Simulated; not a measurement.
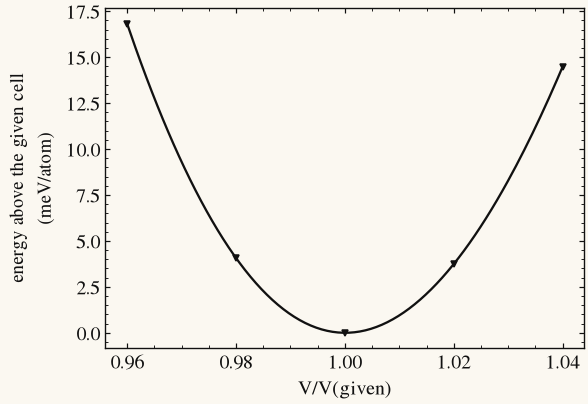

The figure shows the energy above the given cell against V/V(given).

Method: plane-wave density functional theory, PAW datasets, Gaussian smearing 0.05 eV: equation of state, the given zero-pressure cell scaled in volume with shape and atoms relaxed. Level: BLYP, no spin polarisation. The state reached is without moments.

Question: For which of these solids was it computed?
A. BN, F-43m (No. 216), 6.1 Å³/atom
B. WN₂, P6_3/mmc (No. 194), 10.0 Å³/atom
C. InAs, F-43m (No. 216), 31.5 Å³/atom

Answer: B, WN₂: energy above the given cell from 0.00 meV/atom to 16.81 meV/atom. The others give: InAs, energy above the given cell from 0.00 meV/atom to 6.75 meV/atom; BN, energy above the given cell from 0.00 meV/atom to 11.75 meV/atom.

For InAs, limits of the calculation: no spin-orbit coupling, which matters for these elements.

For WN₂, limits of the calculation: no spin-orbit coupling, which matters for these elements.

Timing: 15 of the runs behind this (inputs of 2 to 6 atoms) took 0.41 to 9.8 s of wall time each (median 0.83 s), on 4 threads of Arm Neoverse V1. The hosts were shared, so the times are rough. The program was a development build.
